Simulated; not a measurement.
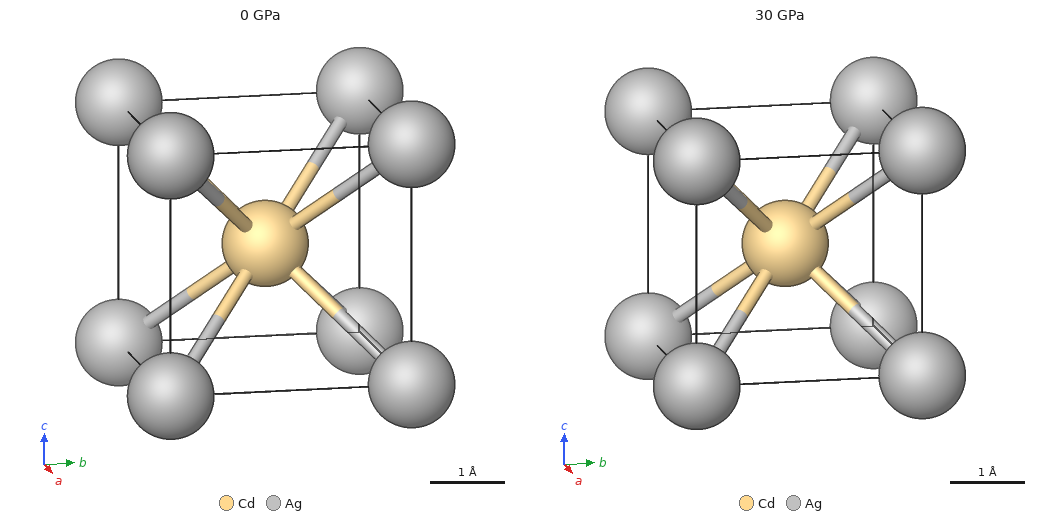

CdAg, caesium chloride (CsCl, B2) type, space group Pm-3m (No. 221), relaxed (cell and atoms) under a series of hydrostatic pressures; the conventional cell is drawn at the lowest and the highest, to one scale (sticks follow a distance rule). The start was a structure as deposited in the Crystallography Open Database.

Alike in all runs: unnamed code; functional r2SCAN; potentials built-in PAW; cutoff 500 eV; k mesh 8 × 8 × 8 on the run's cell of 2 atoms; occupations fermi-dirac, width 0.05 eV; no spin polarisation; no spin-orbit coupling.

| pressure (GPa) | volume (Å³/atom) | a (Å) |
| --- | --- | --- |
| 0.0 | 18.760 | 3.348 |
| 2.0 | 18.353 | 3.323 |
| 5.0 | 17.838 | 3.292 |
| 10.0 | ? | ? |
| 20.0 | 16.124 | 3.183 |
| 30.0 | 15.373 | 3.133 |

> What equation of state do the given rows imply, and what volume does it predict for the missing row?

The fit gives V0 = 18.75 Å³/atom, B0 = 88 GPa and B0′ = 5.5, which puts the volume at 10.0 GPa at 17.15 Å³/atom. The run gave volume 17.148 Å³/atom; a 3.249 Å.

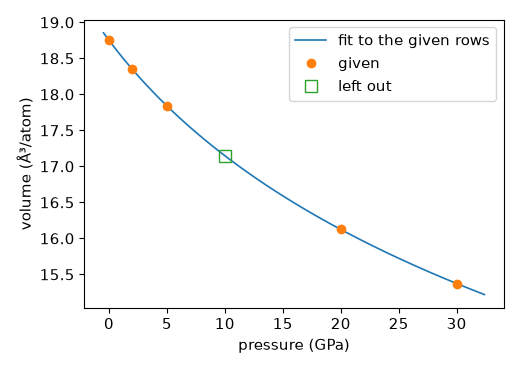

Volume against pressure, with the fit. The structure was kept in its own symmetry, so a change to another phase within this range wouldn't be seen.

Caveat: the plane-wave basis is chosen anew once the cell has moved, so the energies of steps on either side of that aren't comparable; the PAW data sets were made with another functional, which shifts forces and pressure a little.

Run times: 6 timed runs behind this (r2SCAN cell relaxation; inputs of 2 atoms) needed 10 to 16 s of wall time each (median 14 s), on 2 threads of Arm Neoverse V2. Launch command: `dft run input.yaml --threads 2 --pin off --max-ram 5632MiB --backend cpu --events-out ev --progress --plain --runs-dir out`. The hosts were shared with other jobs. The program was a development build.
